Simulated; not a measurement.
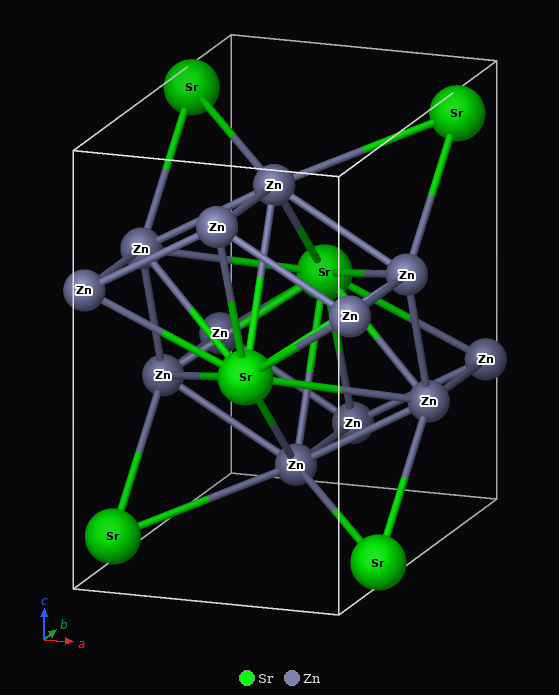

Crystal structure, ball-and-stick style, seen slightly off an axis. The conventional unit cell is drawn as a box. Cell: a = 4.75 Å, b = 7.72 Å, c = 7.64 Å, α = 90.00°, β = 90.00°, γ = 90.00°.

Starting structure: a structure as deposited in the Crystallography Open Database. Earlier steps of the study may have refined or changed the cell and positions. It was run through an electronic-structure code as a DFT input.

Q: What is this?

A: Formula: SrZn₂. Space group: Imma (No. 74). Lattice: body-centred orthorhombic. In the cell are 4 Sr, 8 Zn, which makes 4 formula units. Around each Sr lie twelve Zn at about 3.2 to 3.5 Å. Each Zn has six Sr and four Zn (about 3.2 to 3.5 Å to Sr, 2.7 to 2.8 Å to Zn). The bonds build a three-dimensional framework.

Setup: DFT r2SCAN, scalar-relativistic, plane waves, PAW; an energy cutoff of 500 eV, k-points about 0.16 Å⁻¹ apart, Gaussian smearing of 0.1 eV, no spin polarisation.

Q: Is the electronic structure metallic or gapped?

A: A metal: bands cross the Fermi level.

Q: How charged are the atoms, by the Bader scheme?

A: Sr +1.30 e; Zn -0.65 e.

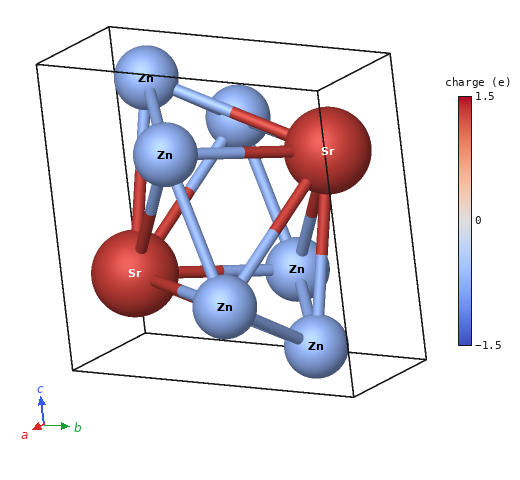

The atoms coloured by those charges. The run's cell of 6 atoms is drawn in a reduced setting, so axes and origin can differ from the first picture.

Q: Does this geometry sit at a stationary point of the energy?

A: Yes. All forces vanish to within 0.01 eV/Å. The pressure is 0.0 GPa, close to zero.

Timing: the r2SCAN single point behind this (6 atoms in its input) took 8.2 min (wall time) on one thread (processor not recorded). Launch command: `dft run input.yaml --threads 1 --pin off --max-ram 2560MiB --backend cpu --events-out ev --progress --plain --runs-dir out`. The program was a development build.
